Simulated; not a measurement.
**Two runs on GaAs**

System: GaAs (P6₃mc, 4 atoms in the cell).
Method of run 1: DFT, PBEsol, plane waves, PAW, no spin polarisation.

The structure derives from a Materials Project entry. Text and figures count atoms from 1; the logs count them from 0 in places.

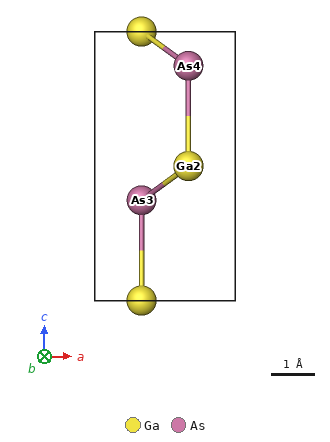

**Figure 1.** The structure as given in the input (ball-and-stick view of the cell of the calculation, along the b axis; atoms are numbered from 1 in the order of the input). Near neighbours in the crystal (not all of them lie inside the picture): Ga has 4 As at 2.35 to 2.36 Å; As has 4 Ga at 2.35 to 2.36 Å.

The input, run 1:
```yaml
crystal:
  lattice:
    - [3.8270362207, 0.0, 0.0]
    - [-1.9135181103, 3.3143105883, 0.0]
    - [0.0, 0.0, 6.3285336593]
  atoms:
    - { symbol: Ga, position: [0.3333333333, 0.6666666667, 1.0005950585] }
    - { symbol: Ga, position: [0.6666666667, 0.3333333333, 0.5005950585] }
    - { symbol: As, position: [0.3333333333, 0.6666666667, 0.3734049415] }
    - { symbol: As, position: [0.6666666667, 0.3333333333, 0.8734049415] }
basis:
  ecutwfc: 420
  xc_grid: 3
kpoints:
  mp_grid: { grid: [12, 12, 6] }
hamiltonian:
  xc: pbesol
scf:
  occupations: { method: fixed }
output:
  forces: true
  eigenvalues: true
  stress: true
```

Command:
```bash
dft run input.yaml --threads 1 --pin off --max-ram 3072MiB --backend cpu --events-out ev --progress --plain --runs-dir out
```

Hardware: 1 thread of AMD EPYC (Zen 3), 32 GiB of memory available, shared host.

Output, shortened to warnings, some set-up lines, iterations and results (run 1):
```
Basis set: ecut = 420 eV, 1581 PW (Γ), exchange–correlation on 81×81×135 points (27 copies of the dense FFT grid, shifted against one another)
Symmetry: 12 space group operations
k-points: 76 of 864 (time reversal used)
Initial density: superposition of atomic densities (neutral atoms: chi_scale 0, normalization atom), corrected by the library's trained network
[...]
SCF iter   1: F=—  HF=-17113.365304 eV  |F-HF|=—  |Δ(HF+E_count)|=         —  Δρ=3.31e-3  dr2=1.07e-2  ethr=1.77e-3  ⟨swp⟩=5.0  Hψ=9418  notcnv=0  defer=287
SCF iter   2: F=—  HF=-17113.360854 eV  |F-HF|=—  |Δ(HF+E_count)|=   4.45e-3  Δρ=1.41e-3  dr2=2.44e-3  ethr=1.92e-5  ⟨swp⟩=2.8  Hψ=5342  notcnv=0  defer=302
SCF iter   3: F=—  HF=-17113.360430 eV  |F-HF|=—  |Δ(HF+E_count)|=   4.24e-4  Δρ=6.09e-4  dr2=3.89e-4  ethr=4.36e-6  ⟨swp⟩=2.0  Hψ=3192  notcnv=0  defer=226
SCF iter   4: F=—  HF=-17113.360391 eV  |F-HF|=—  |Δ(HF+E_count)|=   3.86e-5  Δρ=2.32e-4  dr2=4.26e-5  ethr=6.94e-7  ⟨swp⟩=2.0  Hψ=3980  notcnv=0  defer=226
SCF iter   5: F=—  HF=-17113.360394 eV  |F-HF|=—  |Δ(HF+E_count)|=   2.48e-6  Δρ=9.00e-5  dr2=8.86e-6  ethr=7.60e-8  ⟨swp⟩=2.0  Hψ=3844  notcnv=0  defer=32
SCF iter   6: F=—  HF=-17113.360398 eV  |F-HF|=—  |Δ(HF+E_count)|=   4.75e-6  Δρ=1.99e-5  dr2=3.11e-7  ethr=1.58e-8  ⟨swp⟩=2.5  Hψ=3479  notcnv=0  defer=32
SCF iter   7: F=-17113.360399 eV  HF=-17113.360399 eV  |F-HF|=1.64e-9  |Δ(HF+E_count)|=   5.05e-7  Δρ=3.30e-6  dr2=1.05e-8  ethr=1.79e-10  ⟨swp⟩=7.7  Hψ=11710  notcnv=0
SCF 1 converged in 7 iterations: F = -17113.360399 eV  dr2 = 1.05e-8
SCF converged after 7 iterations
Free energy (F): -17113.360399 eV
Harris-Foulkes:  -17113.360399 eV  (|F-HF|=1.64e-9)
Internal energy: -17113.360399 eV  (E = F + TS)
E sigma→0 (E₀):  -17113.360399 eV
Fermi energy:    9.897478 eV
--- Per-component energies (eV) ---
  E_band       = -551.985800
  E_kinetic    = 446.072029
  E_local      = -7501.597730  (includes V_loc(G=0)·N_el)
  E_nonlocal   = -484.896172
  E_hartree    = 3813.444640
  E_xc         = -298.455475
  E_vxc        = -280.047975  (∫ρ·V_xc dr)
  E_paw        = -7484.067054  (= ΣΔE_a)
  E_vpaw       = -358.401575  (= ΣTr[D̂ρ^β])
  E_aug_tail   = -0.000250  (compensation charges beyond the density's cutoff)
  E_ewald      = -5607.519199
  E_core_change = 3.658813  (= ΣΔE_core)
  E_smearing   = -0.000000  (= −TS)
  E_closure    = 0.000000  (closes the sum)
  Σ components = -17113.360399   (vs F -17113.360399, Δ=0.00e0)
--- Forces (eV/Å), atoms counted from 1 ---
  atom   1  Ga     0.00000000    -0.00000000     0.00028853
  atom   2  Ga    -0.00000000     0.00000000     0.00028853
  atom   3  As     0.00000000    -0.00000000    -0.00028649
  atom   4  As     0.00000000     0.00000000    -0.00028649
  max |Σ_I F_I| component: 4.09e-6 eV/Å
--- Stress (GPa, compression-positive) ---
       10.996503      -0.000000       0.000000
       -0.000000      10.996503       0.000000
        0.000000       0.000000      10.997832
  P = ⅓ Tr σ = 10.9969 GPa (109.969 kbar)
```

The input of run 2 differs as follows (lines with − go, lines with + come):
```diff
-    - [3.8270362207, 0.0, 0.0]
-    - [-1.9135181103, 3.3143105883, 0.0]
-    - [0.0, 0.0, 6.3285336593]
+    - [3.9881428596, 0.0, 0.0]
+    - [-1.9940714298, 3.4538330303, 0.0]
+    - [0.0, 0.0, 6.5751186221]
-    - { symbol: Ga, position: [0.3333333333, 0.6666666667, 1.0005950585] }
-    - { symbol: Ga, position: [0.6666666667, 0.3333333333, 0.5005950585] }
-    - { symbol: As, position: [0.3333333333, 0.6666666667, 0.3734049415] }
-    - { symbol: As, position: [0.6666666667, 0.3333333333, 0.8734049415] }
+    - { symbol: Ga, position: [0.3333333333, 0.6666666667, 1.0000156948] }
+    - { symbol: Ga, position: [0.6666666667, 0.3333333333, 0.5000156948] }
+    - { symbol: As, position: [0.3333333333, 0.6666666667, 0.3739843052] }
+    - { symbol: As, position: [0.6666666667, 0.3333333333, 0.8739843052] }
-  ecutwfc: 420
-  xc_grid: 3
+  ecutwfc: "33.1 Ry"
+  xc_grid: 2
+  mixing: { algorithm: broyden, beta: 0.7 }
```

Predict how the results change.

With the same functional and potentials, run 2 lies 79.4 meV per atom lower (other lines of the input change too). The gap on the mesh goes from 0.96 to 0.43 eV. The pressure goes from 11.00 to 0.00 GPa. The volume per atom goes from 20.07 to 22.64 Å³. The number of SCF iterations is the same. The plane waves at Γ go from 1581 to 1967.

Output, shortened to warnings, some set-up lines, iterations and results (run 2):
```
Basis set: ecut = 450.3484423711014 eV, 1967 PW (Γ), exchange–correlation on 60×60×96 points (8 copies of the dense FFT grid, shifted against one another)
Symmetry: 12 space group operations
k-points: 76 of 864 (time reversal used)
Initial density: superposition of atomic densities (neutral atoms: chi_scale 0, normalization atom), corrected by the library's trained network
[...]
SCF iter   1: F=—  HF=-17113.684737 eV  |F-HF|=—  |Δ(HF+E_count)|=         —  Δρ=3.02e-3  dr2=1.33e-2  ethr=1.77e-3  ⟨swp⟩=4.9  Hψ=8652  notcnv=0  defer=288
SCF iter   2: F=—  HF=-17113.678213 eV  |F-HF|=—  |Δ(HF+E_count)|=   6.52e-3  Δρ=9.74e-4  dr2=1.24e-3  ethr=2.38e-5  ⟨swp⟩=2.0  Hψ=5479  notcnv=0  defer=302  κ⁻¹=1.0e0(r=1)
SCF iter   3: F=—  HF=-17113.678088 eV  |F-HF|=—  |Δ(HF+E_count)|=   1.25e-4  Δρ=4.24e-4  dr2=2.90e-4  ethr=2.22e-6  ⟨swp⟩=2.0  Hψ=4757  notcnv=0  defer=226  κ⁻¹=3.5e-2(r=2)
SCF iter   4: F=—  HF=-17113.678092 eV  |F-HF|=—  |Δ(HF+E_count)|=   3.57e-6  Δρ=2.14e-4  dr2=5.14e-5  ethr=5.18e-7  ⟨swp⟩=2.0  Hψ=4757  notcnv=0  defer=226  κ⁻¹=7.5e-3(r=3)
SCF iter   5: F=—  HF=-17113.678027 eV  |F-HF|=—  |Δ(HF+E_count)|=   6.42e-5  Δρ=5.25e-5  dr2=1.60e-6  ethr=9.18e-8  ⟨swp⟩=2.0  Hψ=4603  notcnv=0  defer=112  κ⁻¹=1.6e-4(r=4)
SCF iter   6: F=—  HF=-17113.678030 eV  |F-HF|=—  |Δ(HF+E_count)|=   2.72e-6  Δρ=2.00e-5  dr2=2.07e-7  ethr=2.85e-9  ⟨swp⟩=2.0  Hψ=3876  notcnv=0  defer=192  κ⁻¹=4.8e-5(r=5)
SCF iter   7: F=-17113.678030 eV  HF=-17113.678030 eV  |F-HF|=6.82e-9  |Δ(HF+E_count)|=   1.49e-7  Δρ=5.39e-6  dr2=3.91e-8  ethr=1.79e-10  ⟨swp⟩=7.7  Hψ=10892  notcnv=0
SCF 1 converged in 7 iterations: F = -17113.678030 eV  dr2 = 3.91e-8
SCF converged after 7 iterations
Stability not checked: this state was not tested for a lower state beside it, because the mixer in use, unlike msr1, does not test its closes by its own steps (another_mixer; see scf.mixing.algorithm and scf.lower_state_search)
Free energy (F): -17113.678030 eV
Harris-Foulkes:  -17113.678030 eV  (|F-HF|=6.82e-9)
Internal energy: -17113.678030 eV  (E = F + TS)
E sigma→0 (E₀):  -17113.678030 eV
Fermi energy:    8.116384 eV
--- Per-component energies (eV) ---
  E_band       = -634.099810
  E_kinetic    = 438.686649
  E_local      = -7859.141067  (includes V_loc(G=0)·N_el)
  E_nonlocal   = -484.154773
  E_hartree    = 3953.634347
  E_xc         = -294.401495
  E_vxc        = -274.762553  (∫ρ·V_xc dr)
  E_paw        = -7485.919460  (= ΣΔE_a)
  E_vpaw       = -361.996869  (= ΣTr[D̂ρ^β])
  E_aug_tail   = -0.000276  (compensation charges beyond the density's cutoff)
  E_ewald      = -5386.040769
  E_core_change = 3.658813  (= ΣΔE_core)
  E_smearing   = -0.000000  (= −TS)
  E_closure    = -0.000000  (closes the sum)
  Σ components = -17113.678030   (vs F -17113.678030, Δ=0.00e0)
--- Forces (eV/Å), atoms counted from 1 ---
  atom   1  Ga     0.00000000    -0.00000000     0.00011733
  atom   2  Ga    -0.00000000     0.00000000     0.00011733
  atom   3  As    -0.00000000    -0.00000000    -0.00011622
  atom   4  As     0.00000000     0.00000000    -0.00011622
  max |Σ_I F_I| component: 2.21e-6 eV/Å
--- Stress (GPa, compression-positive) ---
       -0.000380       0.000000       0.000000
       -0.000000      -0.000380       0.000000
       -0.000000       0.000000       0.002330
  P = ⅓ Tr σ = 0.0005 GPa (0.005 kbar)
```

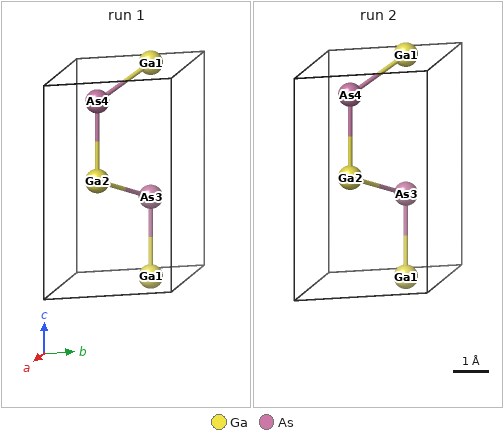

**Figure 2.** The two input geometries at one scale (ball-and-stick view of the cell of the calculation, seen slightly off an axis). The atoms keep their places relative to the cell (all moves are under 0.005 Å). The drawn cell changes as follows: a = b 3.827 → 3.988 Å (+4.2 %), c 6.329 → 6.575 Å (+3.9 %); the volume changes by +12.8 %. Among the contacts that change: Ga1–As3 2.359 → 2.459 Å, Ga1–As4 2.352 → 2.447 Å.

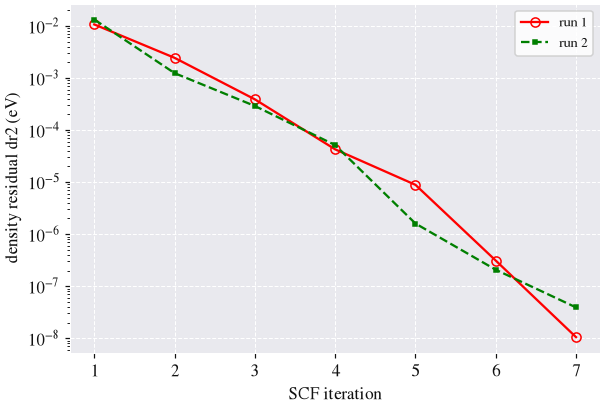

**Figure 3.** Convergence of the two runs: density residual dr2 against the SCF iteration. Run 1 takes 7 iterations in all, and run 2 takes 7.

The two runs side by side:

```csv
quantity,run 1,run 2
outcome,converged,converged
free energy per atom (eV),−4278.3401,−4278.4195
gap on the mesh (eV),0.96,0.43
pressure (GPa),11.00,0.00
volume per atom (Å³),20.07,22.64
largest force (eV/Å),0.000,0.000
SCF iterations,7,7
irreducible k-points,76,76
plane waves at Γ,1581,1967
wall time (shared host),14 s,17 s
```

For run 1: The cell is under a pressure of 11.0 GPa at this level, so it is not at its volume of zero pressure.
